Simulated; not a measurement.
## Energy of Ti along a shift of atoms along one path

System: Ti (Pmma, 6 atoms in the cell).
Method: DFT r2SCAN, scalar-relativistic, plane waves, PAW, no spin polarisation.

The 7 runs differ only in the geometry, by a shift of atoms along one path in a fixed cell. The shift s is measured from run 4: Ti1 moves along the Cartesian direction (0.00, 1.00, 0.00), and Ti2, Ti3, Ti4, Ti5 and Ti6 with it in fixed proportion. The structure derives from a Materials Project entry.

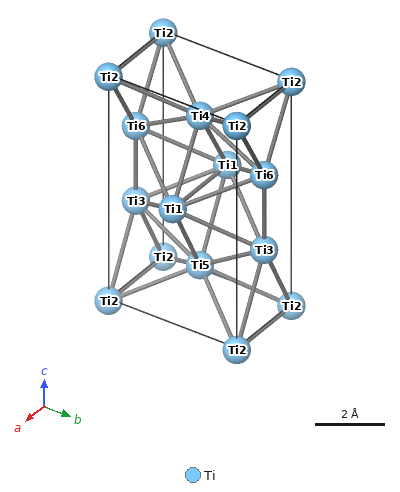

Figure 1. The structure of run 4 (ball-and-stick view of the cell of the calculation, seen at an oblique angle; atoms are numbered from 1 in the order of the input). An atom can appear more than once, as a periodic image.

### Input of run 4
```yaml
crystal:
  lattice:
    - [0.0, 0.0, 2.8245629368]
    - [4.5680217062, 0.0, 0.0]
    - [0.0, 7.9120456853, 0.0]
  atoms:
    - { symbol: Ti, position: [0.0, 0.5, 0.5094792173] }
    - { symbol: Ti, position: [0.0, 0.0, -0.0094792173] }
    - { symbol: Ti, position: [0.5, 0.0, 0.3391608246] }
    - { symbol: Ti, position: [0.5, 0.5, 0.827505842] }
    - { symbol: Ti, position: [0.5, 0.5, 0.1608391754] }
    - { symbol: Ti, position: [0.5, 0.0, 0.672494158] }
basis:
  ecutwfc: 500
kpoints:
  mp_grid: { grid: [16, 10, 6] }
hamiltonian:
  xc: r2scan
scf:
  occupations: { method: gaussian, width: 0.15 }
output:
  forces: true
  stress: true
  eigenvalues: true
```

Command:
```bash
dft run input.yaml --threads 2 --pin off --max-ram 5120MiB --backend cpu --events-out ev --progress --plain --runs-dir out
```

Run 3 differs from it as follows:
```diff
-    - { symbol: Ti, position: [0.0, 0.5, 0.5094792173] }
-    - { symbol: Ti, position: [0.0, 0.0, -0.0094792173] }
-    - { symbol: Ti, position: [0.5, 0.0, 0.3391608246] }
-    - { symbol: Ti, position: [0.5, 0.5, 0.827505842] }
-    - { symbol: Ti, position: [0.5, 0.5, 0.1608391754] }
-    - { symbol: Ti, position: [0.5, 0.0, 0.672494158] }
+    - { symbol: Ti, position: [0.0, 0.5, 0.5047396086] }
+    - { symbol: Ti, position: [0.0, 0.0, -0.0047396086] }
+    - { symbol: Ti, position: [0.5, 0.0, 0.3362470789] }
+    - { symbol: Ti, position: [0.5, 0.5, 0.8304195877] }
+    - { symbol: Ti, position: [0.5, 0.5, 0.1637529211] }
+    - { symbol: Ti, position: [0.5, 0.0, 0.6695804123] }
```

### Results, with one run withheld

| run | shift s of Ti1 (Å) | free energy per atom, from the lowest run given (meV) | pressure (GPa) | force along the path (eV/Å) |
| --- | --- | --- | --- | --- |
| 1 | −0.3750 | 216.32 | 4.77 | 9.755 |
| 2 | −0.2250 | 41.40 | 1.20 | 4.442 |
| 3 | −0.0375 | ? | ? | ? |
| 4 | 0.0000 | 0.00 | 0.29 | −2.205 |
| 5 | 0.0375 | 17.21 | 0.67 | −3.305 |
| 6 | 0.1500 | 112.22 | 2.70 | −6.945 |
| 7 | 0.1875 | 159.88 | 3.67 | −8.317 |

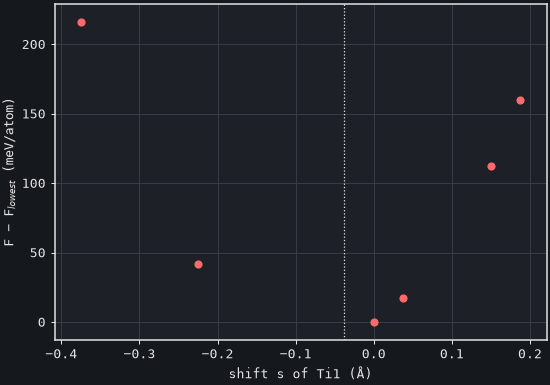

Figure 2. Free energy per atom of the runs given; the dotted line marks run 3.

Estimate the energy of run 3 from the others.

A cubic polynomial in the coordinate, fitted to the 6 runs given, misses them by at most 1.08 meV per atom. With x = s + 0.0375, it reads F = −11.55 + 196.13 x + 2532.3 x² − 144.21 x³ (meV per atom). At run 3 it gives −11.55 meV per atom, and the run itself gives −10.35. The slope of the fit gives a force −dF/ds of −1.177 eV/Å along the path (summed over the atoms that move), and the printed forces give −1.107 eV/Å. The fit has its minimum at s = −0.0761 Å.

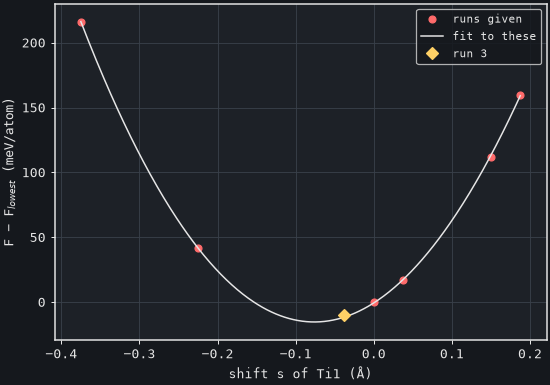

Figure 3. The fit and the withheld run.

### Output, shortened to warnings, some set-up lines, iterations and results (run 3)
```
Basis set: ecut = 500 eV, 2599 PW (Γ), exchange–correlation on 96×144×240 points (64 copies of the dense FFT grid, shifted against one another)
Symmetry: 8 space group operations
k-points: 216 of 960
Initial density: superposition of atomic densities (neutral atoms: chi_scale 0, normalization atom), corrected by the library's trained network
[...]
SCF iter   1: F=—  HF=-15026.207439 eV  |F-HF|=—  |Δ(HF+E_count)|=         —  Δρ=1.90e-2  dr2=3.59e-1  dr2_τ=5.50e-2  ethr=1.77e-3  ⟨swp⟩=6.1  Hψ=37205  notcnv=0
SCF iter   2: F=—  HF=-15026.332514 eV  |F-HF|=—  |Δ(HF+E_count)|=   1.25e-1  Δρ=9.96e-3  dr2=1.66e-1  dr2_τ=8.62e-3  ethr=4.98e-4  ⟨swp⟩=2.4  Hψ=19372  notcnv=0  defer=172
SCF iter   3: F=—  HF=-15026.331575 eV  |F-HF|=—  |Δ(HF+E_count)|=   9.39e-4  Δρ=9.96e-3  dr2=1.72e-1  dr2_τ=9.53e-3  ethr=2.30e-4  ⟨swp⟩=2.3  Hψ=13321  notcnv=0  defer=172
SCF iter   4: F=—  HF=-15026.321213 eV  |F-HF|=—  |Δ(HF+E_count)|=   1.04e-2  Δρ=2.43e-3  dr2=4.47e-3  dr2_τ=4.34e-4  ethr=2.30e-4  ⟨swp⟩=2.0  Hψ=12726  notcnv=0  defer=172
SCF iter   5: F=—  HF=-15026.323589 eV  |F-HF|=—  |Δ(HF+E_count)|=   2.38e-3  Δρ=1.03e-3  dr2=2.83e-3  dr2_τ=7.63e-5  ethr=6.21e-6  ⟨swp⟩=3.0  Hψ=17774  notcnv=0  defer=172
SCF iter   6: F=—  HF=-15026.323556 eV  |F-HF|=—  |Δ(HF+E_count)|=   3.36e-5  Δρ=4.52e-4  dr2=2.78e-4  dr2_τ=1.07e-5  ethr=3.92e-6  ⟨swp⟩=1.7  Hψ=9895  notcnv=0  defer=172
SCF iter   7: F=—  HF=-15026.323590 eV  |F-HF|=—  |Δ(HF+E_count)|=   3.41e-5  Δρ=8.90e-5  dr2=6.56e-6  dr2_τ=7.92e-7  ethr=3.86e-7  ⟨swp⟩=2.0  Hψ=11309  notcnv=0  defer=172
SCF iter   8: F=—  HF=-15026.323592 eV  |F-HF|=—  |Δ(HF+E_count)|=   1.71e-6  Δρ=2.68e-5  dr2=7.44e-7  dr2_τ=2.97e-8  ethr=9.11e-9  ⟨swp⟩=2.0  Hψ=12086  notcnv=0  defer=173
SCF iter   9: F=—  HF=-15026.323592 eV  |F-HF|=—  |Δ(HF+E_count)|=   3.01e-7  Δρ=8.98e-6  dr2=1.23e-7  dr2_τ=4.23e-9  ethr=1.03e-9  ⟨swp⟩=2.1  Hψ=11633  notcnv=0  defer=173
SCF iter  10: F=-15026.323592 eV  HF=-15026.323592 eV  |F-HF|=1.82e-9  |Δ(HF+E_count)|=   1.65e-8  Δρ=1.75e-6  dr2=4.09e-9  dr2_τ=1.39e-10  ethr=1.39e-10  ⟨swp⟩=6.6  Hψ=29283 …
SCF 1 converged in 10 iterations: F = -15026.323592 eV  dr2 = 4.09e-9
SCF converged after 10 iterations
Free energy (F): -15026.323592 eV
Harris-Foulkes:  -15026.323592 eV  (|F-HF|=1.82e-9)
Internal energy: -15026.270325 eV  (E = F + TS)
E sigma→0 (E₀):  -15026.296958 eV
Entropy (-TS):   -0.053267 eV (-8.878 meV/atom)
Fermi energy:    13.618318 eV
--- Per-component energies (eV) ---
  E_band       = -1003.300990
  E_kinetic    = 1636.982027
  E_local      = -4814.585672  (includes V_loc(G=0)·N_el)
  E_nonlocal   = 44.411348
  E_hartree    = 1977.117645
  E_xc         = -557.926072
  E_vxc        = -797.423143  (∫ρ·V_xc dr)
  E_paw        = -6340.962940  (= ΣΔE_a)
  E_vpaw       = -1081.704265  (= ΣTr[D̂ρ^β])
  E_aug_tail   = 0.000575  (compensation charges beyond the density's cutoff)
  E_vtau       = 54.785180  (kinetic-family band-sum trace: ∫τ·v_τ [+ j·A + Jᵃ·Aᵃ] dr)
  E_ewald      = -6969.786493
  E_core_change = -1.520743  (= ΣΔE_core)
  E_smearing   = -0.053267  (= −TS)
  E_closure    = -0.000000  (closes the sum)
  Σ components = -15026.323592   (vs F -15026.323592, Δ=0.00e0)
--- Forces (eV/Å), atoms counted from 1 ---
  atom   1  Ti     0.00000000    -0.31539550    -0.00000000
  atom   2  Ti     0.00000000     0.31539550     0.00000000
  atom   3  Ti     0.00000000    -0.17674407    -0.00000000
  atom   4  Ti     0.00000000     0.21032750     0.00000000
  atom   5  Ti     0.00000000     0.17674407     0.00000000
  atom   6  Ti     0.00000000    -0.21032750    -0.00000000
  max |Σ_I F_I| component: 5.55e-17 eV/Å
--- Stress (GPa, compression-positive) ---
        0.004372      -0.000000      -0.000000
       -0.000000       0.110687       0.000000
       -0.000000       0.000000       0.080680
  P = ⅓ Tr σ = 0.0652 GPa (0.652 kbar)
```

Time and hardware: 7 timed runs behind this (r2SCAN single point; inputs of 6 atoms) needed 28 to 40 s of wall time each (median 32 s), on 2 threads of virtual AMD Turin (Zen 5). The hosts were shared, so the times are rough. The program was a development build.
